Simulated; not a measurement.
Here is a crystal structure:

```
K Zn F
1.0
     5.69177    0.00000    0.00000
     0.00000    5.76336    0.00000
     0.00000    0.00000    4.05000
K Zn F
2 2 6
Direct
  0.00000 0.00000 0.00000
  0.50000 0.50000 0.00000
  0.50000 0.00000 0.50000
  0.00000 0.50000 0.50000
  0.25000 0.25000 0.50000
  0.50000 0.00000 0.00000
  0.25000 0.75000 0.50000
  0.75000 0.75000 0.50000
  0.00000 0.50000 0.00000
  0.75000 0.25000 0.50000
```

Question: Summarise the structure in words.

Answer: The solid is KZnF3. It is base-centred orthorhombic, space group Cmmm (No. 65). It has 10 atoms to the cell (2 K, 2 Zn, 6 F). The polyhedra are ZnF6 octahedra; they share corners. Each K has twelve F in a cuboctahedral arrangement at 2.85 to 2.88 Å. Zn is linked to six F in an octahedral arrangement at 2.02 Å. Around each F lie four K and two Zn in a distorted octahedral arrangement (2.85 to 2.88 Å to K, 2.03 Å to Zn). The bonds build a three-dimensional framework.

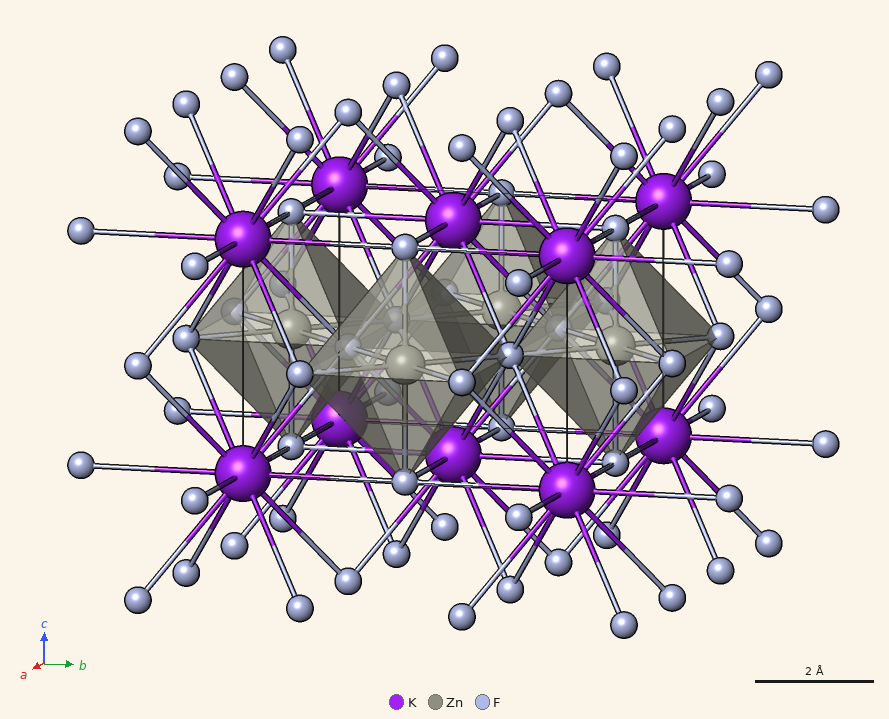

A polyhedral rendering, viewed slightly off an axis. One conventional unit cell is framed, with atoms on its boundary repeated. Some atoms of the next cells are drawn as well. Colours: potassium purple, zinc grey, fluorine light blue.

It goes back to a structure as deposited in the Crystallography Open Database. The cell was then strained or its atoms displaced on purpose. The program was used for an electronic-structure calculation on it.

At this level of theory the cell isn't at rest (stretched, at -5 GPa), so its distances can differ from those at equilibrium, the more so the softer the solid.

The LDA single point behind this (5 atoms in its input) needed 2.4 s of wall time on one thread (processor not recorded). Launch command: `dft run input.yaml --threads 1 --pin off --max-ram 1228MiB --backend cpu --events-out ev --progress --plain --runs-dir out`. The program was a development build.
